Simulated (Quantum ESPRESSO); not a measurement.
**Run report: Ti, geometry relaxation (part 2 of 2)**

Continued. System: Ti (Cmcm, 2 atoms in the cell). Method: Kohn-Sham DFT of a periodic cell, PBEsol, GBRV 1.5 PBEsol, no spin polarisation (Quantum ESPRESSO 7.5); cutoff 612.26 eV, 10×10×6 k-mesh, fermi-dirac of 0.05 eV. The structure derives from an entry of the Crystallography Open Database.

Geometry of the input (Å; fractional positions):
```
2.9205  0.0000  0.0000
-1.4603  2.5548  0.0000
0.0000  0.0000  4.6800
Ti 0.6667  0.3333  0.7500
Ti 0.3333  0.6667  0.2500
```

Output, continued
```
ATOMIC_POSITIONS (alat)
Ti               0.5000000000        0.2909711860        1.2018489985
Ti               0.0000000000        0.5838019491        0.4006163328

     NEW-OLD atomic charge density approx. for the potential

     Check: negative core charge=   -0.000016

     negative rho (up, down):  1.337E-03 0.000E+00

     Self-consistent Calculation

     iteration #  1     ecut=    45.00 Ry     beta= 0.50
     Davidson diagonalization with overlap
     ethr =  1.00E-06,  avg # of iterations =  2.9

     Threshold (ethr) on eigenvalues was too large:
     Diagonalizing with lowered threshold

     Davidson diagonalization with overlap
     ethr =  5.49E-10,  avg # of iterations =  4.1

     negative rho (up, down):  1.337E-03 0.000E+00

     total energy              =    -238.28925223 Ry
     estimated scf accuracy    <       0.00000011 Ry

     iteration #  2     ecut=    45.00 Ry     beta= 0.50
     Davidson diagonalization with overlap
     ethr =  4.53E-10,  avg # of iterations =  1.2

     negative rho (up, down):  1.337E-03 0.000E+00

     total energy              =    -238.28925224 Ry
     estimated scf accuracy    <       0.00000002 Ry

     iteration #  3     ecut=    45.00 Ry     beta= 0.50
     Davidson diagonalization with overlap
     ethr =  6.73E-11,  avg # of iterations =  1.7

     negative rho (up, down):  1.337E-03 0.000E+00

     total energy              =    -238.28925224 Ry
     estimated scf accuracy    <          1.0E-09 Ry

     iteration #  4     ecut=    45.00 Ry     beta= 0.50
     Davidson diagonalization with overlap
     ethr =  4.25E-12,  avg # of iterations =  2.0

     negative rho (up, down):  1.337E-03 0.000E+00

     total energy              =    -238.28925224 Ry
     estimated scf accuracy    <          3.5E-11 Ry

     iteration #  5     ecut=    45.00 Ry     beta= 0.50
     Davidson diagonalization with overlap
     ethr =  1.46E-13,  avg # of iterations =  3.3

     negative rho (up, down):  1.337E-03 0.000E+00

     End of self-consistent calculation

     Number of k-points >= 100: set verbosity='high' to print the bands.

     the Fermi energy is    13.1829 ev

!    total energy              =    -238.28925224 Ry
     estimated scf accuracy    <          2.2E-12 Ry
     smearing contrib. (-TS)   =      -0.00144957 Ry
     internal energy E=F+TS    =    -238.28780268 Ry

     The total energy is F=E-TS. E is the sum of the following terms:
     one-electron contribution =     -81.41150619 Ry
     hartree contribution      =      48.48726759 Ry
     xc contribution           =     -35.70869782 Ry
     ewald contribution        =    -169.65486626 Ry

     convergence has been achieved in   5 iterations

     negative rho (up, down):  1.337E-03 0.000E+00

     Forces acting on atoms (cartesian axes, Ry/au):

     atom    1 type  1   force =     0.00000000   -0.00070503    0.00000000
     atom    2 type  1   force =     0.00000000    0.00070503    0.00000000

     Total force =     0.000997     Total SCF correction =     0.000005

     Computing stress (Cartesian axis) and pressure

     negative rho (up, down):  1.337E-03 0.000E+00
          total   stress  (Ry/bohr**3)                   (kbar)     P=      -47.15
  -0.00026150   0.00000000   0.00000000          -38.47        0.00        0.00
   0.00000000  -0.00033445   0.00000000            0.00      -49.20        0.00
   0.00000000   0.00000000  -0.00036569            0.00        0.00      -53.79

     Energy error            =      2.3E-06 Ry
     Gradient error          =      7.1E-04 Ry/Bohr

     number of scf cycles    =   4
     number of bfgs steps    =   3

     energy             old  =    -238.2892499827 Ry
     energy             new  =    -238.2892522435 Ry

     CASE: energy            _new < energy            _old

     new trust radius        =       0.0022578388 bohr
     new conv_thr            =            4.0E-12 Ry

ATOMIC_POSITIONS (alat)
Ti               0.5000000000        0.2905620790        1.2018489985
Ti               0.0000000000        0.5842110561        0.4006163328

     NEW-OLD atomic charge density approx. for the potential

     Check: negative core charge=   -0.000016

     negative rho (up, down):  1.334E-03 0.000E+00

     Self-consistent Calculation

     iteration #  1     ecut=    45.00 Ry     beta= 0.50
     Davidson diagonalization with overlap
     ethr =  1.00E-06,  avg # of iterations =  3.0

     Threshold (ethr) on eigenvalues was too large:
     Diagonalizing with lowered threshold

     Davidson diagonalization with overlap
     ethr =  8.37E-10,  avg # of iterations =  3.8

     negative rho (up, down):  1.334E-03 0.000E+00

     total energy              =    -238.28925510 Ry
     estimated scf accuracy    <       0.00000024 Ry

     iteration #  2     ecut=    45.00 Ry     beta= 0.50
     Davidson diagonalization with overlap
     ethr =  1.02E-09,  avg # of iterations =  1.3

     negative rho (up, down):  1.334E-03 0.000E+00

     total energy              =    -238.28925512 Ry
     estimated scf accuracy    <       0.00000004 Ry

     iteration #  3     ecut=    45.00 Ry     beta= 0.50
     Davidson diagonalization with overlap
     ethr =  1.51E-10,  avg # of iterations =  1.7

     negative rho (up, down):  1.334E-03 0.000E+00

     total energy              =    -238.28925512 Ry
     estimated scf accuracy    <          2.3E-09 Ry

     iteration #  4     ecut=    45.00 Ry     beta= 0.50
     Davidson diagonalization with overlap
     ethr =  9.48E-12,  avg # of iterations =  2.1

     negative rho (up, down):  1.334E-03 0.000E+00

     total energy              =    -238.28925512 Ry
     estimated scf accuracy    <          7.5E-11 Ry

     iteration #  5     ecut=    45.00 Ry     beta= 0.50
     Davidson diagonalization with overlap
     ethr =  3.13E-13,  avg # of iterations =  3.2

     negative rho (up, down):  1.334E-03 0.000E+00

     total energy              =    -238.28925512 Ry
     estimated scf accuracy    <          4.8E-12 Ry

     iteration #  6     ecut=    45.00 Ry     beta= 0.50
     Davidson diagonalization with overlap
     ethr =  1.00E-13,  avg # of iterations =  1.1

     negative rho (up, down):  1.334E-03 0.000E+00

     End of self-consistent calculation

     Number of k-points >= 100: set verbosity='high' to print the bands.

     the Fermi energy is    13.1829 ev

!    total energy              =    -238.28925512 Ry
     estimated scf accuracy    <          2.3E-13 Ry
     smearing contrib. (-TS)   =      -0.00145034 Ry
     internal energy E=F+TS    =    -238.28780478 Ry

     The total energy is F=E-TS. E is the sum of the following terms:
     one-electron contribution =     -81.41122336 Ry
     hartree contribution      =      48.48710816 Ry
     xc contribution           =     -35.70868891 Ry
     ewald contribution        =    -169.65500067 Ry

     convergence has been achieved in   6 iterations

     negative rho (up, down):  1.334E-03 0.000E+00

     Forces acting on atoms (cartesian axes, Ry/au):

     atom    1 type  1   force =     0.00000000   -0.00056880    0.00000000
     atom    2 type  1   force =    -0.00000000    0.00056880    0.00000000

     Total force =     0.000804     Total SCF correction =     0.000002

     Computing stress (Cartesian axis) and pressure

     negative rho (up, down):  1.334E-03 0.000E+00
          total   stress  (Ry/bohr**3)                   (kbar)     P=      -47.16
  -0.00026323   0.00000000   0.00000000          -38.72        0.00        0.00
   0.00000000  -0.00033272   0.00000000            0.00      -48.94        0.00
   0.00000000   0.00000000  -0.00036576            0.00        0.00      -53.80

     Energy error            =      2.9E-06 Ry
     Gradient error          =      5.7E-04 Ry/Bohr

     number of scf cycles    =   5
     number of bfgs steps    =   4

     energy             old  =    -238.2892522435 Ry
     energy             new  =    -238.2892551202 Ry

     CASE: energy            _new < energy            _old

     new trust radius        =       0.0033867583 bohr
     new conv_thr            =            4.0E-12 Ry

ATOMIC_POSITIONS (alat)
Ti               0.5000000000        0.2899484186        1.2018489985
Ti               0.0000000000        0.5848247165        0.4006163328

     NEW-OLD atomic charge density approx. for the potential

     Check: negative core charge=   -0.000016

     negative rho (up, down):  1.328E-03 0.000E+00

     Self-consistent Calculation

     iteration #  1     ecut=    45.00 Ry     beta= 0.50
     Davidson diagonalization with overlap
     ethr =  1.00E-06,  avg # of iterations =  3.1

     Threshold (ethr) on eigenvalues was too large:
     Diagonalizing with lowered threshold

     Davidson diagonalization with overlap
     ethr =  1.76E-09,  avg # of iterations =  3.8

     negative rho (up, down):  1.328E-03 0.000E+00

     total energy              =    -238.28925823 Ry
     estimated scf accuracy    <       0.00000055 Ry

     iteration #  2     ecut=    45.00 Ry     beta= 0.50
     Davidson diagonalization with overlap
     ethr =  2.29E-09,  avg # of iterations =  1.3

     negative rho (up, down):  1.328E-03 0.000E+00

     total energy              =    -238.28925827 Ry
     estimated scf accuracy    <       0.00000008 Ry

     iteration #  3     ecut=    45.00 Ry     beta= 0.50
     Davidson diagonalization with overlap
     ethr =  3.40E-10,  avg # of iterations =  1.6

     negative rho (up, down):  1.328E-03 0.000E+00

     total energy              =    -238.28925827 Ry
     estimated scf accuracy    <          5.1E-09 Ry

     iteration #  4     ecut=    45.00 Ry     beta= 0.50
     Davidson diagonalization with overlap
     ethr =  2.14E-11,  avg # of iterations =  1.8

     negative rho (up, down):  1.328E-03 0.000E+00

     total energy              =    -238.28925828 Ry
     estimated scf accuracy    <          1.7E-10 Ry

     iteration #  5     ecut=    45.00 Ry     beta= 0.50
     Davidson diagonalization with overlap
     ethr =  7.17E-13,  avg # of iterations =  3.3

     negative rho (up, down):  1.328E-03 0.000E+00

     total energy              =    -238.28925828 Ry
     estimated scf accuracy    <          1.1E-11 Ry

     iteration #  6     ecut=    45.00 Ry     beta= 0.50
     Davidson diagonalization with overlap
     ethr =  1.00E-13,  avg # of iterations =  1.8

     negative rho (up, down):  1.328E-03 0.000E+00

     End of self-consistent calculation

     Number of k-points >= 100: set verbosity='high' to print the bands.

     the Fermi energy is    13.1828 ev

!    total energy              =    -238.28925828 Ry
     estimated scf accuracy    <          3.5E-13 Ry
     smearing contrib. (-TS)   =      -0.00145165 Ry
     internal energy E=F+TS    =    -238.28780662 Ry

     The total energy is F=E-TS. E is the sum of the following terms:
     one-electron contribution =     -81.41086271 Ry
     hartree contribution      =      48.48690603 Ry
     xc contribution           =     -35.70867826 Ry
     ewald contribution        =    -169.65517168 Ry

     convergence has been achieved in   6 iterations

     negative rho (up, down):  1.328E-03 0.000E+00

     Forces acting on atoms (cartesian axes, Ry/au):

     atom    1 type  1   force =     0.00000000   -0.00036307    0.00000000
     atom    2 type  1   force =    -0.00000000    0.00036307    0.00000000

     Total force =     0.000513     Total SCF correction =     0.000002

     Computing stress (Cartesian axis) and pressure

     negative rho (up, down):  1.328E-03 0.000E+00
          total   stress  (Ry/bohr**3)                   (kbar)     P=      -47.16
  -0.00026582   0.00000000   0.00000000          -39.10        0.00        0.00
   0.00000000  -0.00033013   0.00000000            0.00      -48.56        0.00
   0.00000000   0.00000000  -0.00036585            0.00        0.00      -53.82

     Energy error            =      3.2E-06 Ry
     Gradient error          =      3.6E-04 Ry/Bohr

     bfgs converged in   6 scf cycles and   5 bfgs steps
     (criteria: energy <  1.0E-05 Ry, force <  4.0E-04 Ry/Bohr)

     End of BFGS Geometry Optimization

     Final energy             =    -238.2892582751 Ry

     File ./tmp/pwscf.bfgs deleted, as requested
Begin final coordinates

ATOMIC_POSITIONS (alat)
Ti               0.5000000000        0.2899484186        1.2018489985
Ti               0.0000000000        0.5848247165        0.4006163328
End final coordinates

=------------------------------------------------------------------------------=
   JOB DONE.
=------------------------------------------------------------------------------=
```

Trajectory as extended XYZ (Å, eV, eV/Å), 6 frames, from step=0 to step=5
```
2
Lattice="2.9205 0.0000 0.0000 -1.4603 2.5548 0.0000 0.0000 0.0000 4.6800" Properties=species:S:1:pos:R:3:forces:R:3 step=0 energy=-3242.09037
Ti    1.4603    0.8516    3.5100    0.0000  -0.0235   0.0000
Ti    0.0000    1.7032    1.1700    0.0000   0.0235   0.0000
2
Lattice="2.9205 0.0000 0.0000 -1.4603 2.5548 0.0000 0.0000 0.0000 4.6800" Properties=species:S:1:pos:R:3:forces:R:3 step=1 energy=-3242.09039
Ti    1.4603    0.8511    3.5100    0.0000  -0.0221   0.0000
Ti    0.0000    1.7037    1.1700    0.0000   0.0221   0.0000
2
Lattice="2.9205 0.0000 0.0000 -1.4603 2.5548 0.0000 0.0000 0.0000 4.6800" Properties=species:S:1:pos:R:3:forces:R:3 step=2 energy=-3242.09041
Ti    1.4603    0.8506    3.5100    0.0000  -0.0205   0.0000
Ti    0.0000    1.7042    1.1700    0.0000   0.0205   0.0000
2
Lattice="2.9205 0.0000 0.0000 -1.4603 2.5548 0.0000 0.0000 0.0000 4.6800" Properties=species:S:1:pos:R:3:forces:R:3 step=3 energy=-3242.09044
Ti    1.4603    0.8498    3.5100    0.0000  -0.0181   0.0000
Ti    0.0000    1.7050    1.1700    0.0000   0.0181   0.0000
2
Lattice="2.9205 0.0000 0.0000 -1.4603 2.5548 0.0000 0.0000 0.0000 4.6800" Properties=species:S:1:pos:R:3:forces:R:3 step=4 energy=-3242.09048
Ti    1.4603    0.8486    3.5100    0.0000  -0.0146   0.0000
Ti    0.0000    1.7062    1.1700    0.0000   0.0146   0.0000
2
Lattice="2.9205 0.0000 0.0000 -1.4603 2.5548 0.0000 0.0000 0.0000 4.6800" Properties=species:S:1:pos:R:3:forces:R:3 step=5 energy=-3242.09052
Ti    1.4603    0.8468    3.5100    0.0000  -0.0093   0.0000
Ti    0.0000    1.7080    1.1700    0.0000   0.0093   0.0000
```

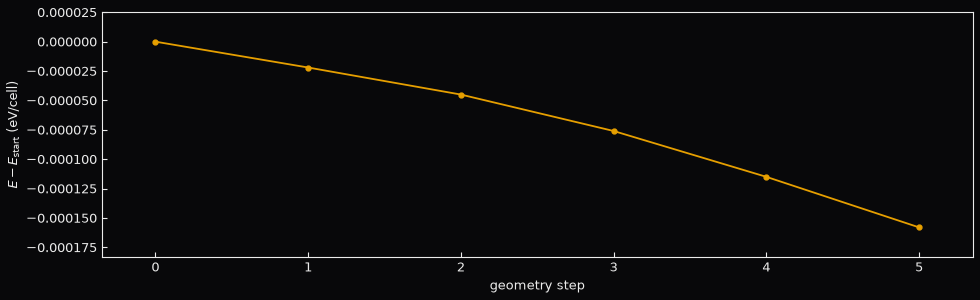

Fig. 1: Progress of the relaxation, step by step (steps are counted from 0). The largest moves, 0.005 Å, are those of Ti1 and Ti2. The cell stays as it was. The space group stays Cmcm (No. 63). After 5 geometry steps the energy has fallen by 0.2 meV per cell of the calculation. The largest force component goes from 0.023 to 0.0093 eV/Å. (Atoms are counted from 1 in the order of the input.)

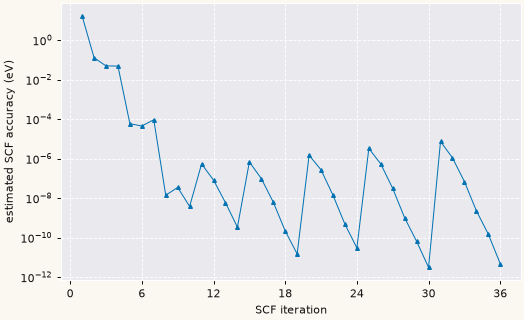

Fig. 2: Convergence of the self-consistent field: estimated SCF accuracy against the iteration. The field takes 36 iterations in all.

Key numbers

- outcome: converged
- space group (tolerance 0.01 Å): Cmcm (63)
- electrons treated: 24
- free energy: −3242.0905 eV
- Fermi energy: 13.183 eV
- gap on the k-point mesh: none (metallic)
- pressure: −4.72 GPa
- final volume: 34.92 Å³
- largest force (length of the vector) at the end: 0.009 eV/Å
- final cell: a = 2.921 Å, b = 2.943 Å, c = 4.680 Å, α = 90.00°, β = 90.00°, γ = 119.75°
- hardware: 2 threads of Arm Neoverse V2, 24 GiB of memory available, shared host
- wall time: 86 s (CPU time 2.9 min)
- peak memory: 0.22 GiB

Remarks

Notes on the run: negative rho.
